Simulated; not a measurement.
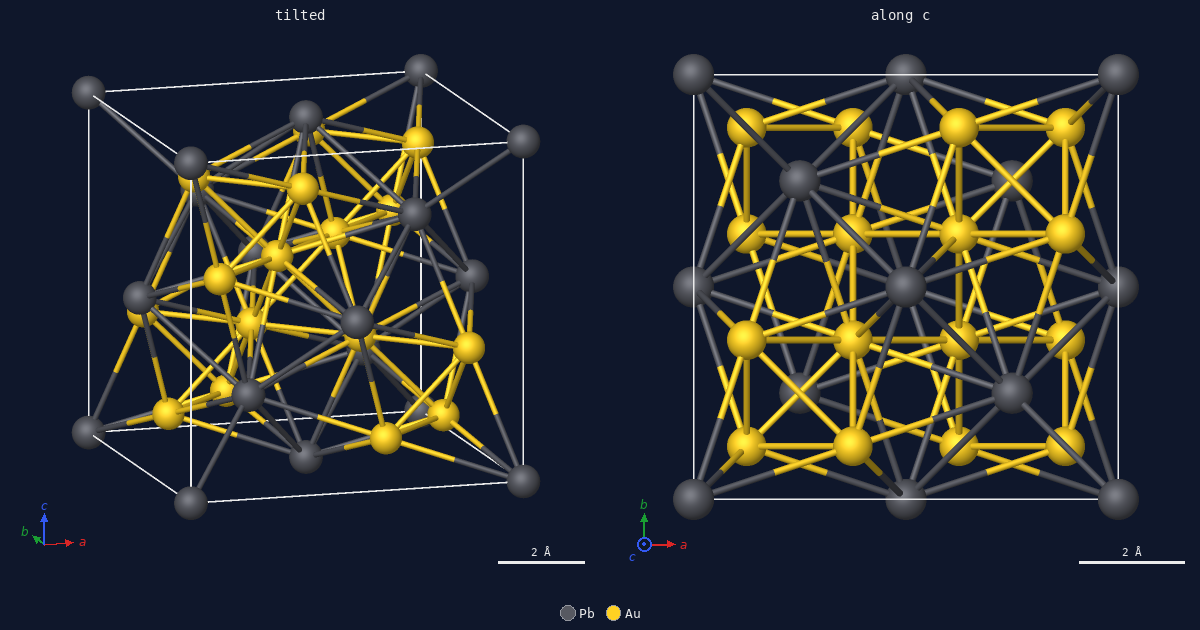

Figure: ball-and-stick view slightly off an axis and along the c axis. One conventional unit cell is outlined, and atoms on its boundary appear in each equivalent place.

PbAu$_{2}$, cubic Laves phase (C15, MgCu₂ type), space group Fd-3m (No. 227), a = 8.111 Å, b = 8.111 Å, c = 8.111 Å, α = 90.00°, β = 90.00°, γ = 90.00°. The structure comes from a structure as deposited in the Crystallography Open Database. Earlier steps of the study, as a rule a relaxation of our own, may have changed the cell and positions, so they can lie some per cent off the listed ones. It was run through an electronic-structure code as a DFT input.

This one geometry was computed with an electronic-structure code (DFT, plane waves, PAW) at five levels of theory: r2SCAN, PBE with spin-orbit coupling, PBE, LDA and PBEsol.

**Which level gives the highest pressure at this volume, and what does that say about its equilibrium volume?**

Highest: PBE (0.1 GPa), which points to the largest equilibrium volume. Lowest, with the smallest volume: LDA (-8.1 GPa). Levels within 0.5 GPa of each other can't be told apart.

**How does the band gap change with the level of theory?**

All levels give a metal.

**Collect the results in a table.**

| level | cutoff (eV) | k-mesh of the run's cell | gap (eV) | pressure (GPa) |
| --- | --- | --- | --- | --- |
| r2SCAN | 500 | 6×6×6 | metal | -2.4 |
| PBE with spin-orbit coupling | 420 | 6×6×6 | metal | -0.6 |
| PBE | 420 | 6×6×6 | metal | 0.1 |
| LDA | 420 | 6×6×6 | metal | -8.1 |
| PBEsol | 420 | 6×6×6 | metal | -5.3 |

Gaps are taken on the k-mesh, the band path or extra points of each run.

Wall-clock times with 6 atoms in the input: LDA single point, 2.3 s; PBEsol single point, 2.4 s; r2SCAN single point, 5.7 s; PBE single point, 19 s; PBE single point with spin-orbit coupling, 23 s. They ran on 4 threads of Arm Neoverse V2. Launch command: `dft run input.yaml --threads 4 --pin off --max-ram 7168MiB --backend cpu --events-out ev --progress --plain --runs-dir out`. The times give a sense of scale, and aren't a controlled comparison. The hosts were shared, and the program was a development build.
